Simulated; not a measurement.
```yaml
crystal:
  lattice:
    - [4.45747, 0.00000, 0.00000]
    - [0.00000, 4.45747, 0.00000]
    - [0.00000, 0.00000, 7.38854]
  atoms:
    - { symbol: Ba, position: [0.50000, 0.00000, 0.19188] }
    - { symbol: Ba, position: [0.00000, 0.50000, 0.80812] }
    - { symbol: Br, position: [0.50000, 0.00000, 0.64819] }
    - { symbol: Br, position: [0.00000, 0.50000, 0.35181] }
    - { symbol: F, position: [0.00000, 0.00000, 0.00000] }
    - { symbol: F, position: [0.50000, 0.50000, 0.00000] }
```

Space group P4/nmm.

Theory: DFT PBEsol, scalar-relativistic, plane waves, PAW.

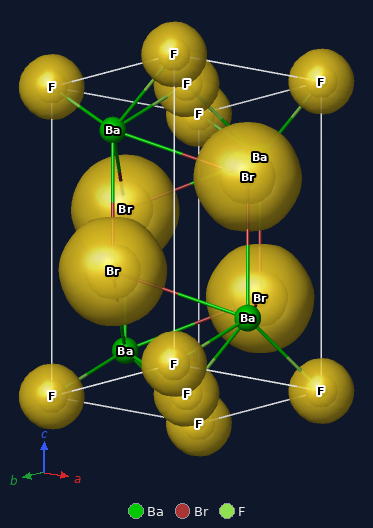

BaBrF. Isosurface of the ELF at 0.75 (yellow), seen at an oblique angle. Core shells and regions of very low density are left out. Sticks mark near contacts.

### What do the ELF domains correspond to?

At this value the surface marks out two regions wrapped around Br (the valence shell of each) and two regions wrapped around F (the valence shell of each), counted in one cell of 6 atoms. Regions shared between cells count once. Profiles from the grid: Ba–F (2.64 Å): the ELF is about 0.20 at the midpoint (an ionic contact with no shared pair). Ba–Br (3.37 Å): the ELF is about 0.10 at the midpoint: a closed-shell, largely ionic contact.

### Does the calculation give a band gap?

It is gapped, with a Kohn–Sham gap of 4.7 eV on the k-point mesh, an upper bound to the gap of this method.

Timing: a run of the PBEsol cell relaxation behind this (6 atoms in its input) took 18 s of wall time on 4 threads of Arm Neoverse V2, with a peak memory of 0.51 GiB. Command: `dft run input.yaml --threads 4 --pin off --max-ram 9216MiB --backend cpu --events-out ev --progress --plain --runs-dir out`. The host was shared, so the time is rough. The program was a development build.
